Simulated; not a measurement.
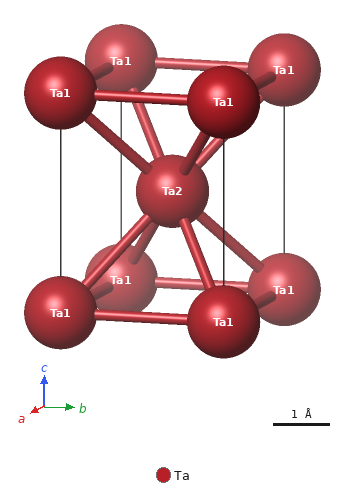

Fig. 1: The structure (ball-and-stick view of the reduced cell, seen slightly off an axis; atoms are numbered from 1 in the order of the input). An atom can appear more than once, as a periodic image. Near neighbours in the periodic cell (some may lie outside the picture): Ta has 12 Ta at 2.87 to 3.05 Å.

**Single-point calculation, with input and output: Ta**

- system: Ta (C2/m, 2 atoms in the cell)
- method: DFT, PBEsol, plane waves, PAW, no spin polarisation

The structure derives from an entry of the Crystallography Open Database. Some settings of this run were made unusual or wrong on purpose. Figures and captions count atoms from 1; the log counts them from 0 in places.

### Input
```yaml
crystal:
  lattice:
    - [4.0583271792, 0.0, 0.0193852342]
    - [0.0, 4.0583734772, 0.0]
    - [-2.0188443901, 0.0, 2.2491191561]
  atoms:
    - { symbol: Ta, position: [0.0, 0.0, 0.0] }
    - { symbol: Ta, position: [0.5, 0.5, 0.0] }
basis:
  ecutwfc: 420
kpoints:
  mp_grid: { grid: [9, 9, 16] }
hamiltonian:
  xc: pbesol
scf:
  occupations: { method: gaussian, width: 0.1 }
  convergence: { dr2_threshold: 1.0e-20 }
  max_iter: 60
output:
  forces: true
  eigenvalues: true
  stress: true
```

Machine: 4 threads of AMD EPYC (Zen 5), 32 GiB of memory available, shared host.

Run as:
```bash
dft run input.yaml --threads 4 --pin off --max-ram 10240MiB --backend cpu --events-out ev --progress --plain --runs-dir out
```

### Log
```
Engine: dft, x86_64-unknown-linux-gnu
Pseudopotentials: kind: paw
Pseudopotential: Ta, paw, valence charge 13, recommended cutoff 420 eV (normal), Ta.paw
Functional definition: PBEsol
  exchange = pbesol_x
  correlation = pbesol_c
Crystal: 2 atoms, lattice volume = 37.202 Å³
Basis set: ecut = 420 eV, 737 PW (Γ), exchange–correlation on 60×60×48 points (8 copies of the dense FFT grid, shifted against one another)
Bands: 17, of which v1, the nominal top of the filled ones, is band 13 counted from 1 (12 counted from 0)
Symmetry: 8 space group operations
Space group: C2/m (ITA 12), of the structure as read, at distance tolerance 3.3e-5 Å
k-points: 365 of 1296
Non-local potential: Ta, projectors of the file, l = 0: 3, l = 1: 2, l = 2: 2, l = 3: 1
PAW form: soft (Blöchl's): semilocal exchange-correlation on the pseudo side does not see the compensation charge
PAW frozen core: Ta, regenerated for the run's functional, and the local potential with it (the file was generated under x = pbe(κ = 0.804, μ = 0.2195149727645171), c = pbe(β = 0.06672455060314922))
PAW one-centre angular grid: Ta, 590 points (default); XC on 64 Gauss nodes
Initial density: superposition of atomic densities (neutral atoms: chi_scale 0, normalization atom), corrected by the library's trained network
Initial wavefunctions: pseudopotential atomic-orbital guess
Functional: x = pbesol(κ = 0.804, μ = 0.12345679012345678), c = pbesol(β = 0.046)
SCF iter   1: F=—  HF=-19612.554835 eV  |F-HF|=—  |Δ(HF+E_count)|=         —  Δρ=5.74e-3  dr2=6.02e-3  ethr=1.77e-3  ⟨swp⟩=5.0  Hψ=27395  notcnv=0
preconditioner: auto → none  [metal: Δε(μ)=0.003 eV  Ē_g=4.592 eV  σ=0.100 eV  W_gap=0.02  n_scr=6 (ndim 8)  ℏωp=19.3 eV  f_vac=0.000  D(μ)=3.02/eV (n_scr^D=36)  sad-step TF]
SCF iter   2: F=—  HF=-19612.553914 eV  |F-HF|=—  |Δ(HF+E_count)|=   9.21e-4  Δρ=3.31e-3  dr2=2.17e-3  ethr=2.32e-5  ⟨swp⟩=1.5  Hψ=9906  notcnv=0
SCF iter   3: F=—  HF=-19612.553519 eV  |F-HF|=—  |Δ(HF+E_count)|=   3.95e-4  Δρ=3.86e-4  dr2=3.18e-5  ethr=8.34e-6  ⟨swp⟩=2.0  Hψ=7296  notcnv=0
SCF iter   4: F=—  HF=-19612.553502 eV  |F-HF|=—  |Δ(HF+E_count)|=   1.70e-5  Δρ=1.31e-4  dr2=1.91e-6  ethr=1.22e-7  ⟨swp⟩=2.0  Hψ=10290  notcnv=0
SCF iter   5: F=—  HF=-19612.553498 eV  |F-HF|=—  |Δ(HF+E_count)|=   4.16e-6  Δρ=1.71e-5  dr2=3.21e-8  ethr=7.34e-9  ⟨swp⟩=2.3  Hψ=9504  notcnv=0
SCF iter   6: F=—  HF=-19612.553498 eV  |F-HF|=—  |Δ(HF+E_count)|=   6.79e-9  Δρ=6.38e-6  dr2=5.50e-9  ethr=1.24e-10  ⟨swp⟩=2.2  Hψ=9261  notcnv=0
SCF iter   7: F=—  HF=-19612.553498 eV  |F-HF|=—  |Δ(HF+E_count)|=   2.72e-9  Δρ=6.48e-7  dr2=5.94e-11  ethr=2.11e-11  ⟨swp⟩=2.3  Hψ=10217  notcnv=0
SCF iter   8: F=—  HF=-19612.553498 eV  |F-HF|=—  |Δ(HF+E_count)|=  3.27e-11  Δρ=2.64e-8  dr2=1.75e-13  ethr=2.28e-13 (applied; sched 1.00e-12)  ⟨swp⟩=2.0  Hψ=10869  notcnv=0
SCF iter   9: F=—  HF=-19612.553498 eV  |F-HF|=—  |Δ(HF+E_count)|=  3.64e-12  Δρ=5.29e-9  dr2=7.80e-15  ethr=6.74e-16 (applied; sched 1.00e-12)  ⟨swp⟩=2.2  Hψ=8599  notcnv=0  defer=47
SCF iter  10: F=—  HF=-19612.553498 eV  |F-HF|=—  |Δ(HF+E_count)|=  3.64e-12  Δρ=8.80e-10  dr2=8.09e-17  ethr=3.00e-17 (applied; sched 1.00e-12)  ⟨swp⟩=2.2  Hψ=8756  notcnv=0  defer=47
SCF iter  11: F=—  HF=-19612.553498 eV  |F-HF|=—  |Δ(HF+E_count)|=    0.00e0  Δρ=5.24e-11  dr2=2.83e-19  ethr=9.19e-19 (applied; sched 1.00e-12)  ⟨swp⟩=1.3  Hψ=6726  notcnv=0  defer=47
SCF iter  12: F=-19612.553498 eV  HF=-19612.553498 eV  |F-HF|=1.46e-11  |Δ(HF+E_count)|=    0.00e0  Δρ=3.38e-12  dr2=2.34e-21  ethr=1.00e-12  ⟨swp⟩=1.4  Hψ=8238  notcnv=0
SCF 1 converged in 12 iterations: F = -19612.553498 eV  dr2 = 2.34e-21
  greatest PAW one-centre occupation: 1.000 electrons in one spin orbital (limit 2), on the Ta atom at site 1 (counted from 0), in its partial waves of l = 0
```

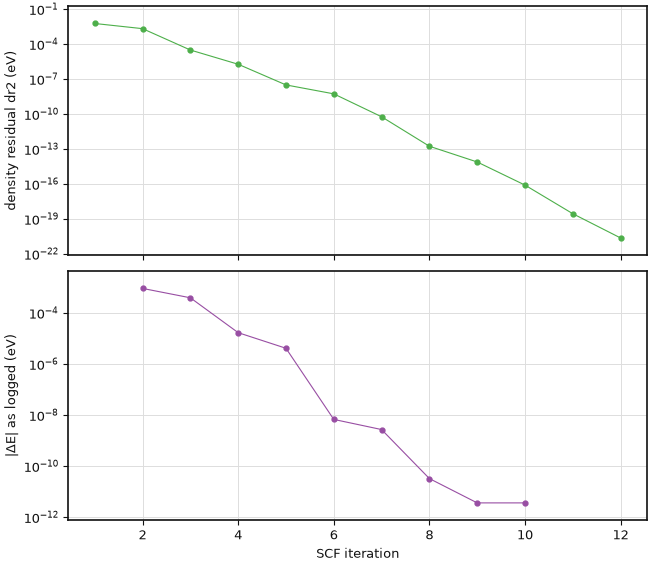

Fig. 2: Convergence of the self-consistent field: density residual dr2 and size of the energy change against the SCF iteration. The residual falls at every step.

```
SCF converged after 12 iterations
Free energy (F): -19612.553498 eV
Harris-Foulkes:  -19612.553498 eV  (|F-HF|=1.46e-11)
Internal energy: -19612.538354 eV  (E = F + TS)
E sigma→0 (E₀):  -19612.545926 eV
Entropy (-TS):   -0.015145 eV (-7.572 meV/atom)
Fermi energy:    18.107082 eV
--- Per-component energies (eV) ---
  E_band       = -228.282838
  E_kinetic    = 730.115940
  E_local      = -1138.902644  (includes V_loc(G=0)·N_el)
  E_nonlocal   = 34.200098
  E_hartree    = 391.166679
  E_xc         = -433.017254
  E_vxc        = -406.369970  (∫ρ·V_xc dr)
  E_paw        = -16544.603424  (= ΣΔE_a)
  E_vpaw       = -229.659913  (= ΣTr[D̂ρ^β])
  E_aug_tail   = 0.000294  (compensation charges beyond the density's cutoff)
  E_ewald      = -2651.925335
  E_core_change = 0.427293  (= ΣΔE_core)
  E_smearing   = -0.015145  (= −TS)
  E_closure    = 0.000000  (closes the sum)
  Σ components = -19612.553498   (vs F -19612.553498, Δ=0.00e0)
--- Forces (eV/Å), atoms counted from 1 ---
  atom   1  Ta     0.00000000     0.00000000     0.00000000
  atom   2  Ta    -0.00000000     0.00000000     0.00000000
  max |Σ_I F_I| component: 2.37e-30 eV/Å
--- Stress (GPa, compression-positive) ---
       -8.431164      -0.000000      -0.038044
       -0.000000      -8.219022      -0.000000
       -0.038044      -0.000000       0.046452
  P = ⅓ Tr σ = -5.5346 GPa (-55.346 kbar)
--- Band table (eV; the first three rows and the last of 365) ---
  k-point 0: bands = ["-49.3261", "-49.1822", "-16.3255", "-15.8809", "-15.6460", "-15.3533", "-15.2888", "-15.2883", "10.0144", "13.7697", "14.7951", "17.7208", "19.1713", "19.1800", "20.4685", "21.8068", "22.6349"]
  k-point 1: bands = ["-49.3225", "-49.1821", "-16.3091", "-15.8984", "-15.6473", "-15.3912", "-15.2991", "-15.2990", "10.1969", "13.9070", "14.9449", "17.5728", "19.2959", "19.3041", "20.2090", "20.9440", "22.6868"]
  k-point 2: bands = ["-49.3124", "-49.1821", "-16.2624", "-15.9481", "-15.6502", "-15.4984", "-15.3286", "-15.3283", "10.7238", "14.2819", "15.3884", "17.1796", "19.5294", "19.5743", "19.6744", "19.6872", "21.5602"]
  k-point 364: bands = ["-49.2372", "-49.2298", "-16.3423", "-16.3102", "-15.5829", "-15.5444", "-15.3714", "-15.3382", "13.5585", "13.8647", "17.5863", "17.7421", "18.1118", "18.1169", "19.3340", "19.3856", "22.9028"]
```

### What the run reported

- outcome: converged
- space group (tolerance 0.01 Å): C2/m (12)
- electrons treated: 26
- free energy: −19612.5535 eV
- Fermi energy: 18.107 eV
- gap on the k-point mesh: none (metallic)
- pressure: −5.53 GPa
- largest force (length of the vector): under 0.001 eV/Å
- wall time: 1.4 s (CPU time 5 s)
- peak memory: 0.5 GiB

### Notes

A setting was made wrong on purpose: an extremely tight threshold (`scf.convergence.dr2_threshold`). The threshold was met all the same, at the cost of more iterations.
